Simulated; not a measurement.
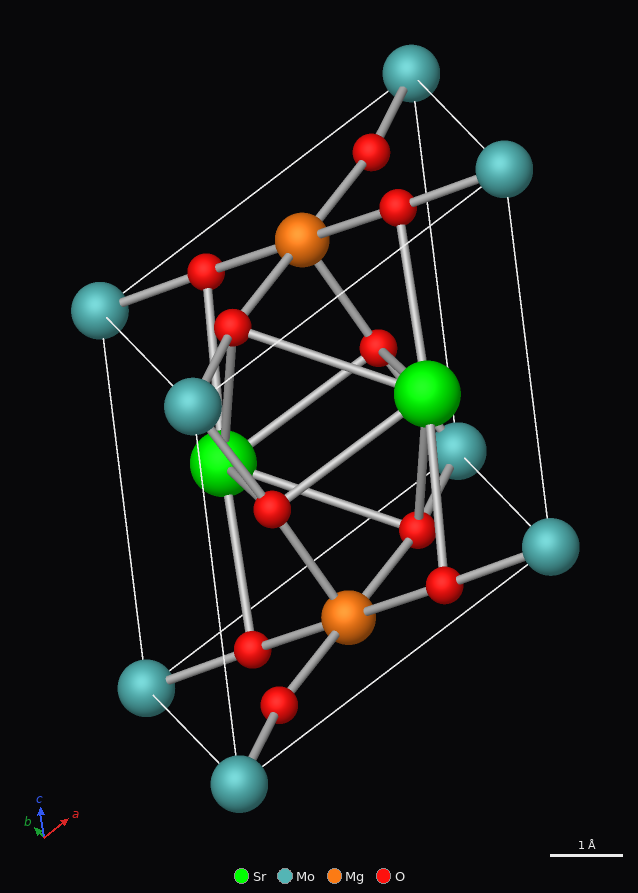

View slightly off an axis, drawn as a ball-and-stick model. The frame is the conventional unit cell; atoms at its boundary are shown with their periodic copies. Cell: a = 5.52 Å, b = 5.52 Å, c = 5.53 Å, α = 60.11°, β = 60.10°, γ = 90.00°.

The structure is a structure as deposited in the Crystallography Open Database, scaled to 97.5 % of the listed volume; no relaxation was done. It was run through an electronic-structure code as a DFT input.

### In words:

Formula: Sr2MgMoO6. The symmetry is that of P-1 (No. 2), on a primitive triclinic lattice. Cell content 2 Sr, 1 Mg, 1 Mo, 6 O; Z = 1. Sr bonds to twelve O at about 2.6 to 3.0 Å. Each Mo has six O in an octahedral arrangement at about 1.9 Å. Each Mg has six O in an octahedral arrangement at about 2.0 Å. O is linked to four Sr, one Mo and one Mg in a distorted octahedral arrangement (about 2.6 to 3.0 Å to Sr, 1.9 Å to Mo, 2.0 Å to Mg). The bonds build a three-dimensional framework.

The calculation: DFT, PAW plane waves, r2SCAN, with plane waves up to 500 eV, k-points about 0.35 Å⁻¹ apart, Methfessel-Paxton smearing of 0.028 eV, no spin polarisation.

### Classify it as metallic or gapped, with the value.

A semiconductor at this level, with a gap of 2.41 eV on the k-mesh.

### List the Bader charges.

Sr +1.63 e; Mg +1.76 e; Mo +2.85 e; O -1.31 e.

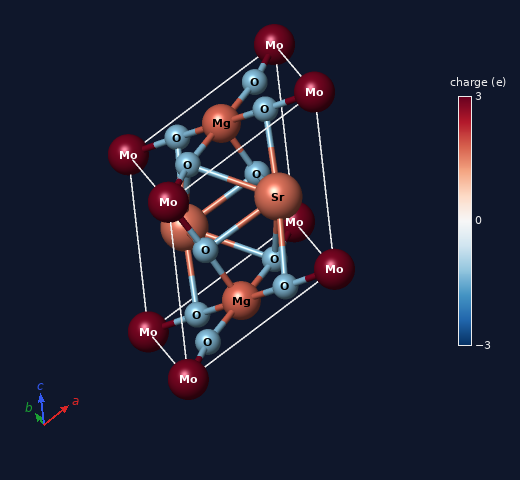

The atoms coloured by those charges. The run's cell of 10 atoms is drawn, so axes and origin can differ from the first picture.

### Does this geometry sit at a stationary point of the energy?

No. The largest force is 1.19 eV/Å, on O. The pressure is 2.9 GPa, so the cell would expand.

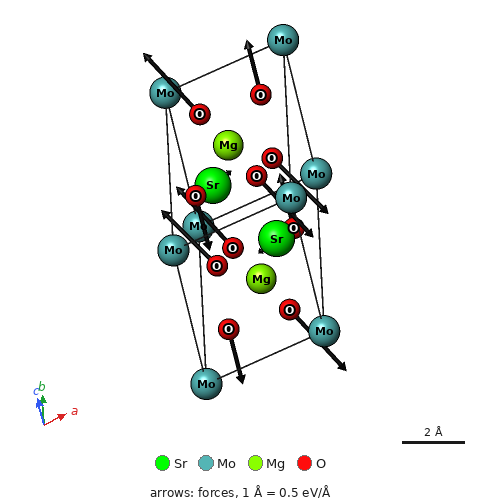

The forces as arrows. The run's cell of 10 atoms is drawn, so axes and origin can differ from the first picture.

The run behind this (10 atoms in its input) took 1.8 min of wall time on one thread (processor not recorded). The program was a development build.
